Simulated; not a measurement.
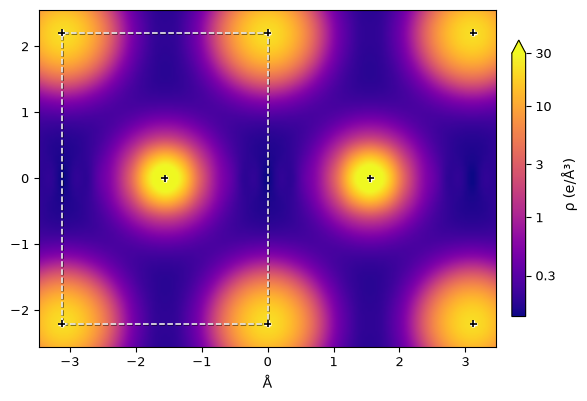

The valence electron density on a plane through atoms (crosses mark nuclei in the plane).

Method: Kohn-Sham DFT of a periodic cell, PBEsol, built-in PAW.

Candidates:
A. Pr, a = 4.19 Å, b = 4.19 Å, c = 4.19 Å, α = 90.00°, β = 90.00°, γ = 90.00°. Space group Im-3m; a structure from a database of computed crystals, not necessarily the ambient phase; computed pressure about −8 GPa in this cell; no Hubbard U on the f states and no spin–orbit coupling.
B. ZnAg, a = 3.12 Å, b = 3.12 Å, c = 3.12 Å, α = 90.00°, β = 90.00°, γ = 90.00°. Space group Pm-3m.
C. CoSn, a = 5.25 Å, b = 5.25 Å, c = 4.19 Å, α = 90.00°, β = 90.00°, γ = 120.00°. Space group P6/mmm; a structure from a database of computed crystals, not necessarily the ambient phase; spin-polarised.

**Which system is this?**

Candidate B: ZnAg on the (101) plane of the conventional cell, which holds Ag and Zn. Zn–Ag (2.70 Å): ρ is about 0.26 e/Å³ halfway.

Wall time of the runs: PBEsol cell relaxation (2 atoms), 4.1 s; PBEsol single point (2 runs), 0.97 to 17 s each. They ran on 2 threads of Arm Neoverse V2. Each time covers all that its run computed. The hosts were shared, so the times are rough. The program was a development build.
